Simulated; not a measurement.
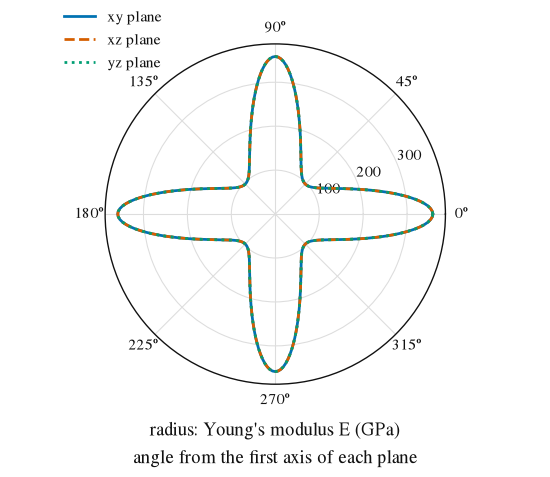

The picture above shows the Young's modulus as a function of direction in the xy, xz and yz planes.

Calculation: elastic stress-strain coefficients at zero temperature from small strains of the given cell, Voigt order xx yy zz yz xz xy, Cartesian axes of the cell vectors; plane waves with PAW datasets, Γ-centred k mesh. Level: LDA, no spin polarisation.

**For which of these solids was it computed?**
A. CaAs₂Pd₂, I4/mmm (No. 139), 18.0 Å³/atom, ions relaxed
B. AlCu₃, Fm-3m (No. 225), 11.6 Å³/atom, ions relaxed
C. ZrS, Fm-3m (No. 225), 16.9 Å³/atom, ions relaxed

C, ZrS: E along x, y, z: 359, 359, 359 GPa. The others give: CaAs₂Pd₂, E along x, y, z: 96.5, 96.5, 79.4 GPa; AlCu₃, E along x, y, z: 9.24, 9.24, 9.24 GPa.

For AlCu₃, limits of the calculation: metal sensitive to the k mesh.

For CaAs₂Pd₂, limits of the calculation: metal sensitive to the k mesh.

For ZrS, limits of the calculation: metal sensitive to the k mesh.

Cost: 3 timed runs behind this (LDA elastic-constant; inputs of 2 to 5 atoms) took 34 s to 20 min of wall time each, on 1 to 2 threads of Intel Xeon 6975P-C (Granite Rapids) or Intel Xeon Platinum 8175M (Skylake/Cascade Lake). The hosts were shared with other jobs. The program was a development build.
